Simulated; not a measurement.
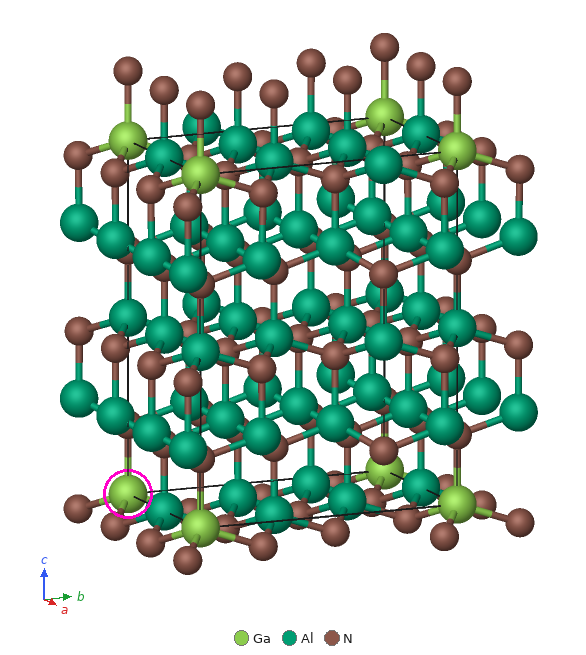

Crystal structure, ball-and-stick style, seen slightly off an axis. Atoms at the boundary of the cell (the run's own, in a reduced setting) (the box) are drawn once for each face, edge or corner they touch. Bonded atoms from the next cells complete the picture.

The composition is Al23GaN24.

**What lies around Al?**

Four N in a tetrahedral arrangement.

**What is the ringed atom, and what is it bonded to?**

It is the only gallium atom in the cell, bonded to four N in a tetrahedral arrangement.

**What is the topology of the bonding, in broad terms?**

The bonds build a three-dimensional framework.

The initial geometry was a structure as deposited in the Crystallography Open Database, repeated into a supercell with a point defect put in. The atoms were relaxed in a fixed cell with DFT, PBE, plane-wave PAW, scalar-relativistic, frozen cores.

At this level of theory the cell isn't at rest (compressed, at 5 GPa), so its distances can differ from those at equilibrium, the more so the softer the solid.

The run behind this (48 atoms in its input) took 89 s on 4 threads of Intel Xeon 6975P-C (Granite Rapids), with a peak memory of 2.6 GiB. Launch command: `dft run input.yaml --threads 4 --pin off --max-ram 8192MiB --backend cpu --events-out ev --progress --plain --runs-dir out`. The host was shared with other jobs. The program was a development build.
